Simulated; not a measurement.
## Run report: PbF2, GW calculation

The run: GW calculation of PbF2 (Fm-3m, 3 atoms in the cell). Method and program: DFT, PBE, plane waves, PAW, no spin polarisation.

The structure derives from an entry of the Crystallography Open Database. The geometry comes from this level: r2scan-rvv10. It belongs to a series of runs on one base structure; here: G0W0 settings. Figures and captions count atoms from 1; the log counts them from 0 in places.

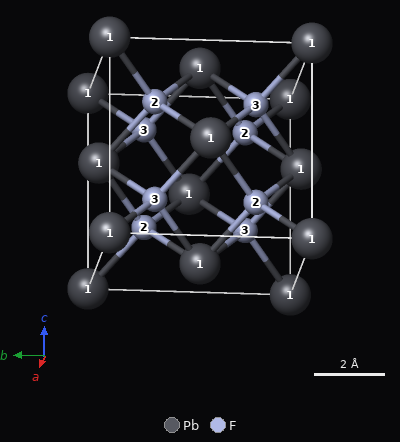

The input geometry (ball-and-stick view of the cell 4 times as large as that of the calculation, set on its symmetry axes, seen at an oblique angle; atoms are numbered from 1 in the order of the input).

Results in brief

| quantity | value |
| --- | --- |
| outcome | converged |
| space group (tolerance 0.01 Å) | Fm-3m (225) |
| electrons treated | 28 |
| free energy | −13524.6760 eV |
| Fermi energy | 5.316 eV |
| gap on the k-point mesh | 4.41 eV |
| quasiparticle gap on the mesh | 6.28 eV |
| hardware | 4 threads of an x86-64 CPU, shared host |
| wall time | 2.9 s (CPU time 8.6 s) |
| peak memory | 0.44 GiB |

Notes

Settings noted for this run: G0W0 settings. The GW levels are not extrapolated in basis or mesh. Spin–orbit coupling is left out, which matters for Pb.

Input
```yaml
crystal:
  lattice:
    - [0.0, 2.9458082816, 2.9458082816]
    - [2.9458082816, 0.0, 2.9458082816]
    - [2.9458082816, 2.9458082816, 0.0]
  atoms:
    - { symbol: Pb, position: [0.0, 0.0, 0.0] }
    - { symbol: F, position: [0.25, 0.25, 0.25] }
    - { symbol: F, position: [0.75, 0.75, 0.75] }
kpoints:
  mp_grid: { grid: [4, 4, 4] }
hamiltonian:
  xc: pbe
scf:
  occupations: { method: fixed }
gw:
  n_empty_bands: 60
  ecut_chi: 80
  qp_bands: [v1, c1]
  qp_kpoints: band_edges
  screening: { model: godby_needs }
```

Launched with:
```bash
dft run input.yaml --threads 4 --pin off --max-ram 3686MiB --backend cpu --events-out ev --progress --plain --runs-dir out
```

The program's output
```
Engine: dft, x86_64-unknown-linux-gnu
Pseudopotentials: kind: paw
Pseudopotential: Pb, paw, valence charge 14, recommended cutoff 420 eV (normal), Pb.paw
Pseudopotential: F, paw, valence charge 7, recommended cutoff 420 eV (normal), F.paw
Functional definition: PBE
  parameter kappa = 0.804
  parameter beta = 0.06672455060314922
  exchange = pbe_x(kappa = kappa, mu = beta*pi^2/3)
  correlation = pbe_c(beta = beta)
Crystal: 3 atoms, lattice volume = 51.126 Å³
Basis set: ecut = 420 eV, 965 PW (Γ)
Bands: 18, of which v1, the nominal top of the filled ones, is band 14 counted from 1 (13 counted from 0)
Symmetry: 48 space group operations
Space group: Fm-3m (ITA 225), of the structure as read, at distance tolerance 3.7e-5 Å
k-points: 8 of 64
Non-local potential: Pb, projectors of the file, l = 0: 2, l = 1: 2, l = 2: 2, l = 3: 2
Non-local potential: F, projectors of the file, l = 0: 2, l = 1: 2, l = 2: 1
PAW form: soft (Blöchl's): semilocal exchange-correlation on the pseudo side does not see the compensation charge
PAW one-centre angular grid: Pb, 590 points (default); XC on 64 Gauss nodes
PAW one-centre angular grid: F, 110 points (default); XC on 64 Gauss nodes
Initial density: superposition of atomic densities (neutral atoms: chi_scale 0, normalization atom), corrected by the library's trained network
Initial wavefunctions: pseudopotential atomic-orbital guess
Functional: x = pbe(κ = 0.804, μ = 0.2195149727645171), c = pbe(β = 0.06672455060314922)
SCF iter   1: F=—  HF=-13524.677058 eV  |F-HF|=—  |Δ(HF+E_count)|=         —  Δρ=4.85e-4  dr2=5.34e-5  ethr=1.77e-3  ⟨swp⟩=4.8  Hψ=628  notcnv=0  defer=12
preconditioner: auto → none  [insulator: Δε(μ)=4.412 eV  Ē_g=17.283 eV  n_scr=14 (ndim 8)  ℏωp=27.5 eV  f_vac=0.131  ε∞_Penn≈3.5]
SCF iter   2: F=—  HF=-13524.675919 eV  |F-HF|=—  |Δ(HF+E_count)|=   1.14e-3  Δρ=4.69e-4  dr2=4.66e-5  ethr=1.91e-7  ⟨swp⟩=3.0  Hψ=391  notcnv=0  defer=11
SCF iter   3: F=—  HF=-13524.675953 eV  |F-HF|=—  |Δ(HF+E_count)|=   3.48e-5  Δρ=1.98e-4  dr2=6.01e-6  ethr=1.67e-7  ⟨swp⟩=2.5  Hψ=227  notcnv=0  defer=12
SCF iter   4: F=—  HF=-13524.675994 eV  |F-HF|=—  |Δ(HF+E_count)|=   4.10e-5  Δρ=6.14e-5  dr2=1.34e-6  ethr=2.14e-8  ⟨swp⟩=2.0  Hψ=251  notcnv=0  defer=14
SCF iter   5: F=—  HF=-13524.675994 eV  |F-HF|=—  |Δ(HF+E_count)|=   1.05e-7  Δρ=3.19e-5  dr2=2.88e-7  ethr=4.78e-9  ⟨swp⟩=2.1  Hψ=252  notcnv=0  defer=15
SCF iter   6: F=-13524.675994 eV  HF=-13524.675994 eV  |F-HF|=3.99e-9  |Δ(HF+E_count)|=   9.92e-8  Δρ=2.24e-6  dr2=1.05e-9  ethr=3.57e-10  ⟨swp⟩=7.8  Hψ=563  notcnv=0
SCF 1 converged in 6 iterations: F = -13524.675994 eV  dr2 = 1.05e-9
  greatest PAW one-centre occupation: 0.984 electrons in one spin orbital (limit 2), on the Pb atom at site 0 (counted from 0), in its partial waves of l = 2
```

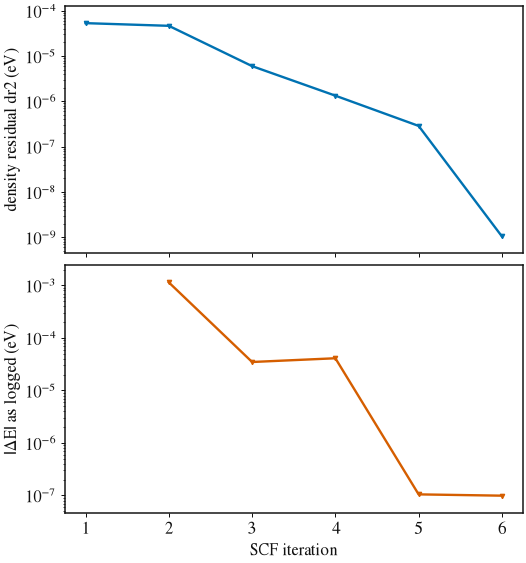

Convergence of the self-consistent field: density residual dr2 and size of the energy change against the SCF iteration. The residual falls at every step.

```
NSCF: frozen V_eff on 8 k-points
G₀W₀ screening: q 1/8
G₀W₀ screening: q 2/8 (q-point 5)
G₀W₀ screening: q 3/8 (q-point 6)
G₀W₀ screening: q 4/8 (q-point 2)
G₀W₀ screening: q 5/8 (q-point 4)
G₀W₀ screening: q 6/8 (q-point 8)
G₀W₀ screening: q 7/8 (q-point 3)
G₀W₀ screening: q 8/8 (q-point 7)
G₀W₀ self-energy: k 1/6
G₀W₀ self-energy: k 2/6
G₀W₀ self-energy: k 3/6
G₀W₀ self-energy: k 4/6
G₀W₀ self-energy: k 5/6
G₀W₀ self-energy: k 6/6
NSCF: frozen V_eff on 1 k-points
SCF converged after 6 iterations
Free energy (F): -13524.675994 eV
Harris-Foulkes:  -13524.675994 eV  (|F-HF|=3.99e-9)
Internal energy: -13524.675994 eV  (E = F + TS)
E sigma→0 (E₀):  -13524.675994 eV
Fermi energy:    5.315875 eV
--- Per-component energies (eV) ---
  E_band       = -117.185773
  E_kinetic    = 699.325169
  E_local      = -2234.304991  (includes V_loc(G=0)·N_el)
  E_nonlocal   = 497.075013
  E_hartree    = 859.004093
  E_xc         = -382.089367
  E_vxc        = -338.737795  (∫ρ·V_xc dr)
  E_paw        = -10801.766899  (= ΣΔE_a)
  E_vpaw       = -458.555863  (= ΣTr[D̂ρ^β])
  E_aug_tail   = 0.004105  (compensation charges beyond the density's cutoff)
  E_ewald      = -2161.923118
  E_smearing   = -0.000000  (= −TS)
  E_closure    = 0.000000  (closes the sum)
  Σ components = -13524.675994   (vs F -13524.675994, Δ=0.00e0)
--- Band table (eV; the first three rows and the last of 8) ---
  k-point 0: bands = ["-15.9412", "-15.2904", "-9.1545", "-9.1545", "-9.1545", "-9.0885", "-9.0885", "0.6698", "2.7121", "2.7121", "2.7121", "3.2101", "3.2101", "3.2101", "12.1073", "12.1073", "12.1073", "16.0053"]
  k-point 1: bands = ["-15.8267", "-15.3935", "-9.1367", "-9.1367", "-9.0828", "-9.0828", "-9.0385", "-0.1486", "2.3897", "2.6001", "2.6001", "3.1268", "3.1268", "4.4100", "10.8296", "12.5653", "12.5653", "18.2582"]
  k-point 2: bands = ["-15.6404", "-15.5629", "-9.1352", "-9.1352", "-9.0604", "-9.0604", "-8.9289", "-0.7002", "2.1389", "2.4920", "2.4920", "3.0442", "3.0442", "5.2689", "10.3347", "13.0392", "13.0392", "18.5592"]
  k-point 7: bands = ["-15.5917", "-15.5917", "-9.1113", "-9.0782", "-9.0591", "-8.9850", "-8.9850", "-1.1855", "1.4256", "2.4943", "2.4943", "3.5773", "3.7098", "5.3159", "11.4031", "11.4031", "12.8327", "15.4841"]
--- G₀W₀: ω_p = 27.4799 eV, 64 q-points, 60 empty bands' worth ---
  eigenvalues of the whole cell's RPA ε∞ on this k-mesh (on a slab, of 1 + 4πα/V) = 3.2203, 3.2203, 3.2203; static W/v taken at q = 0 is 0.310530
  GN-PPA: 101910/425053 pairs with Re ω̃² < 0 across q-mesh
  bands read: the sum over 74 bands ends inside a degenerate multiplet in 3 slots, whose members it reads at an even weight; the widest, k=0: bands 74 to 76 (counted from 1) at 1/3 each
  gw.qp_kpoints: band_edges: 6 of 8 stored k-points solved, in 1 pass; an edge of the gap read off the rows below is read off those points alone
    valence top: of the k-points left out ik 1 came nearest to being solved in a further pass, in band 14 (counted from 1, as in the quasiparticle table): it holds the edge there only if its correction is more favourable than any solved in that band by at least 0.895 eV; those differ by 0.178 eV
    conduction bottom: of the k-points left out ik 1 came nearest to being solved in a further pass, in band 15 (counted from 1, as in the quasiparticle table): it holds the edge there only if its correction is more favourable than any solved in that band by at least 1.023 eV; those differ by 0.365 eV
    ik  band        ε_KS         Σx   Σc(E_QP)       V_xc       Z   E_QP_lin       E_QP  E_QP is
     2    14      5.2689   -28.5308     4.2792   -23.3583  0.7968     4.3714     4.3756  root
     2    15     10.3347   -11.1806    -2.6294   -14.8250  0.8455    11.3537    11.3497  root
     3    14      4.3021   -27.5073     4.4404   -21.9957  0.7953     3.2225     3.2308  root
     3    15     10.3756    -7.6269    -3.2678   -11.7791  0.8629    11.2633    11.2600  root
     4    14      5.1860   -27.6044     3.9847   -22.6975  0.8019     4.2587     4.2638  root
     4    15     10.4963    -9.8952    -2.9517   -13.8782  0.8520    11.5319    11.5277  root
     5    14      5.0566   -28.0485     4.2176   -22.8942  0.7988     4.1136     4.1198  root
     5    15     10.8137   -10.1992    -2.8990   -14.1307  0.8493    11.8503    11.8462  root
     6    14      5.1675   -26.4708     3.6066   -21.9096  0.8084     4.2070     4.2129  root
     6    15      9.7304    -8.4215    -3.1961   -12.5783  0.8608    10.6949    10.6912  root
     7    14      5.3159   -27.1752     3.7511   -22.5199  0.8046     4.4075     4.4117  root
     7    15     11.4031   -10.5837    -3.0864   -14.9195  0.8478    12.6593    12.6525  root
```

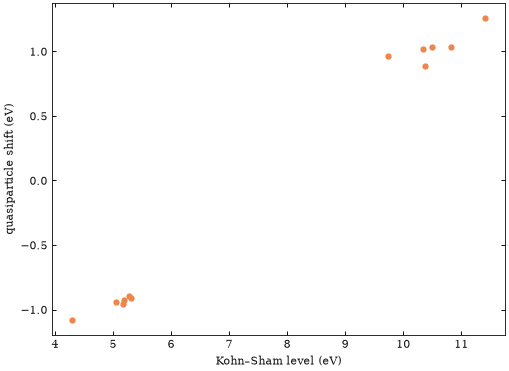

Quasiparticle corrections (linearised) against the Kohn–Sham levels, for the bands and k-points computed. On this mesh the gap goes from 4.41 to 6.28 eV.

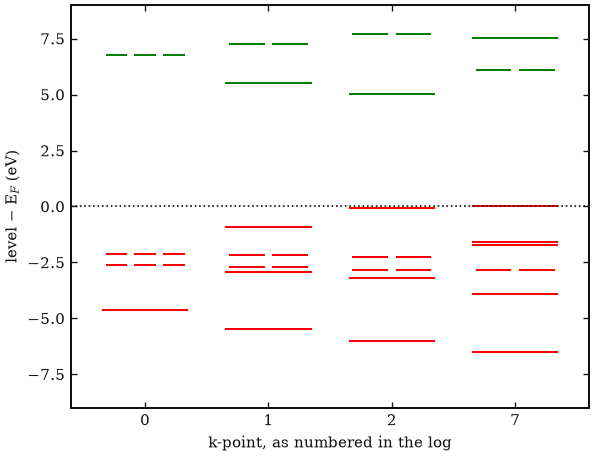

Kohn–Sham levels near the Fermi level (dotted) at the few k-points that the log prints; levels within 0.02 eV of each other stand side by side. Among these points the highest filled and lowest empty levels are 5.02 eV apart; the gap on the full mesh, 4.41 eV, has an edge at a point that isn't printed.
